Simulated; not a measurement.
# Al: what the fields show

Input

```
crystal:
  lattice:
    - [-1.59121869, 1.59121869, 1.59121869]
    - [1.59121869, -1.59121869, 1.59121869]
    - [1.59121869, 1.59121869, -1.59121869]
  atoms:
    - { symbol: Al, position: [0.0, 0.0, 0.0] }
hamiltonian:
  xc: pbe0
  pseudopotentials: { kind: paw }
kpoints:
  mp_grid: { grid: [6, 6, 6] }
scf:
  occupations: { method: fermi_dirac, width: 0.05 }
output:
  forces: true
  stress: true
  eigenvalues: true
  write_density: true
  write_potential: true
  elf: true
  volumetric_format: npy
```

Command:

```sh
dft run input.yaml --threads 2 --pin off --max-ram 5632MiB --backend cpu --events-out ev --progress --plain --runs-dir out
```

Below, planes, directions and counts refer to the conventional cell (a = 3.18 Å, b = 3.18 Å, c = 3.18 Å, α = 90.00°, β = 90.00°, γ = 90.00°).

Space group Im-3m; a cell that goes back to a database of computed crystals (as listed there, or changed since), not necessarily the ambient phase; computed pressure about 3 GPa in this cell.

Method: Kohn-Sham DFT of a periodic cell, PBE0, built-in PAW.

Core electrons are frozen (PAW), and the valence fields are smoothed inside the atomic spheres.

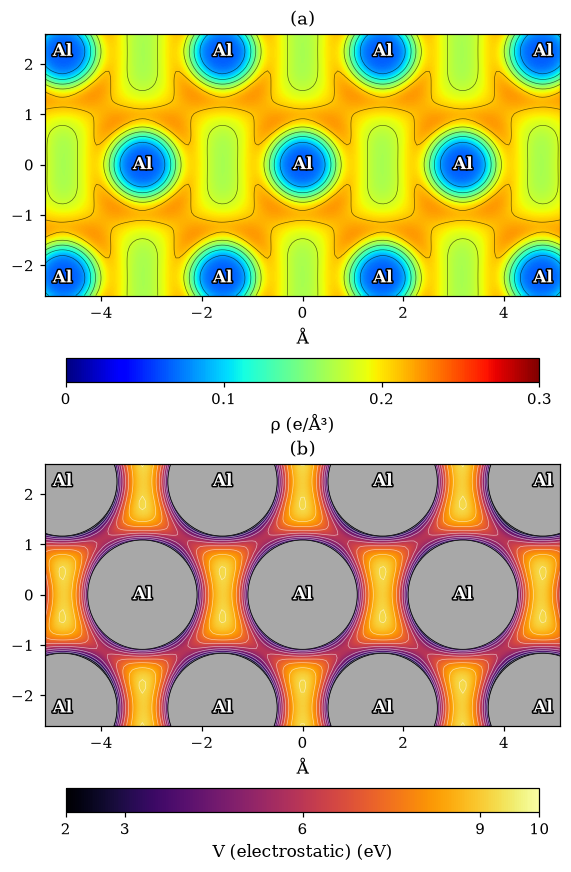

Figure 1. (a) valence pseudo-density; (b) electrostatic potential energy of an electron on the (011̄) plane of the conventional cell. Grey discs cover the atomic cores in the potential map.

What do the fields say about this system?

The plane passes through Al nuclei.
Al–Al (2.76 Å): ρ is about 0.22 e/Å³ halfway.
Between the atoms the lowest density in this plane is 0.17 e/Å³.
Outside the cores the potential energy rises away from the atoms and is highest about 1.7 Å from the nearest atoms; its zero is arbitrary.

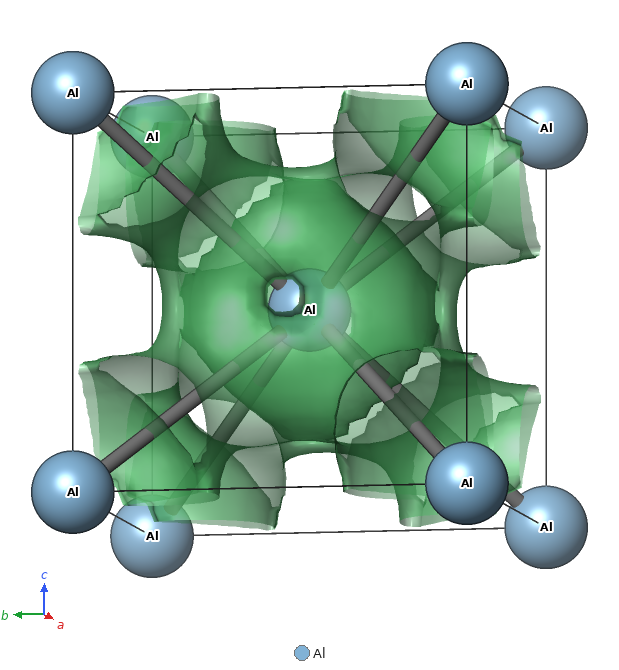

Figure 2. Isosurface of the electron localisation function at 0.55 (green), seen at an oblique angle. Only the valence region is drawn (cores and ρ < 0.01 e/Å³ removed). Sticks mark near contacts.

Where are the electrons localised?

The ELF exceeds this value in one network that runs through the whole crystal, counted in one cell of 2 atoms. Any copies at cell faces, edges or corners count once. There are no localised bonds or lone pairs at this value.


Al–Al (2.76 Å): the ELF peaks at about 0.65 between the atoms.

Does the calculation make it a metal, or give it a gap?

It is metallic or semimetallic at this level of theory: no gap opens.

The PBE0 single point behind this took 2.8 s of wall time on 2 threads of Intel Xeon Platinum 8488C (Sapphire Rapids), with a peak memory of 0.47 GiB. The host was shared with other jobs. The program was a development build.
